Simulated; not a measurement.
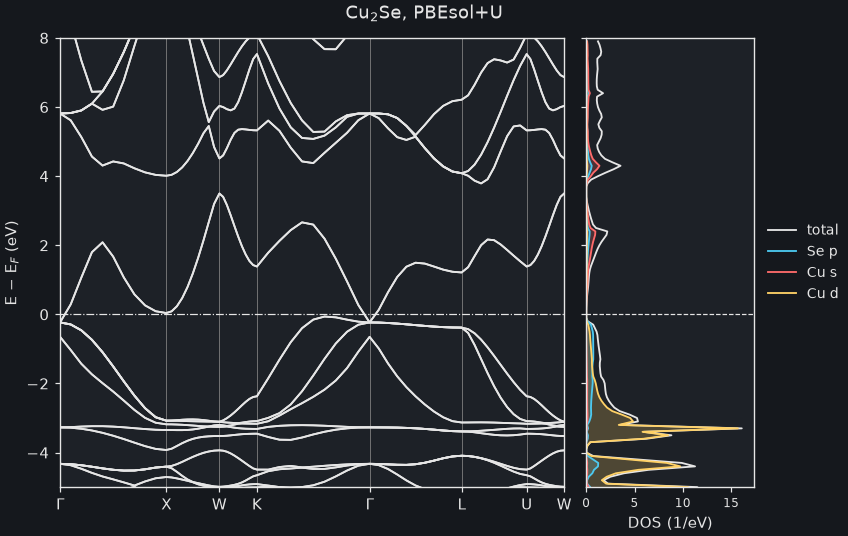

Band structure and density of states. Energies are counted from the Fermi level. The path runs straight from each named point to the next. The partial curves are projected on atomic shells; they sum to less than the total at higher energies, where shells that weren't projected contribute.

> What lattice type does the k path imply?

A face-centred cubic lattice: the path Γ–X–W–K–Γ–L–U–W runs through the special points of its Brillouin zone.

System: Cu$_{2}$Se, space group F-43m (No. 216), 3 atoms in the primitive cell, volume scaled by a factor 0.8; cubic a = 5.421 Å.

Computed with an electronic-structure code: PBEsol, Cu d U = 3.5 eV, all-electron LAPW, point nuclei, non-collinear spin, ferrimagnetic start that ends with little or no moment, no spin-orbit coupling, 6×6×6 k mesh in the self-consistent step, Fermi-Dirac smearing of 0.05 eV.

> Is there a gap at the Fermi level?

A semimetal: 2 spinor bands cross the Fermi level along this path, but there are almost no states there.

> What is the density of states at the Fermi level?

The density of states is about 0.0043 per eV and cell at the Fermi level (mean within 0.1 eV) and changes fast nearby: within 0.3 eV it runs from 0.001 to 0.73 per eV and cell.

> Where is the tallest peak in the window, and which states make it?

The tallest peak in the window is at −3.3 eV; by projected weight it is Cu d almost alone.

> Which levels at L lie nearest to the Fermi level?

At L the nearest levels lie 0.38 eV below and 1.21 eV above the Fermi level.

The density of states comes from the program's own step for it, whose mesh and broadening can differ from those of the self-consistent step. U is the effective U less J, on atomic orbitals that reach past the spheres. Spin-orbit coupling is left out, which matters for Se. The bands overlap only a little at an even electron count, and semilocal functionals can close small gaps, so the real material need not be a metal. The cell is at 23 GPa in this functional. The k mesh is thin for a density of states, so fine features aren't converged. Bands are joined in order of energy, so crossings between the computed points show as kinks or gaps.

Cost: the run behind this (3 atoms in its input) took 3.1 min of wall time on 2 threads of Arm Neoverse V2, with a peak memory of 1 GiB. Command: `dft run input.yaml --threads 2 --pin off --max-ram 6144MiB --backend cpu --events-out ev --progress --plain --runs-dir out`. The host was shared, so the time is rough. The program was a development build.
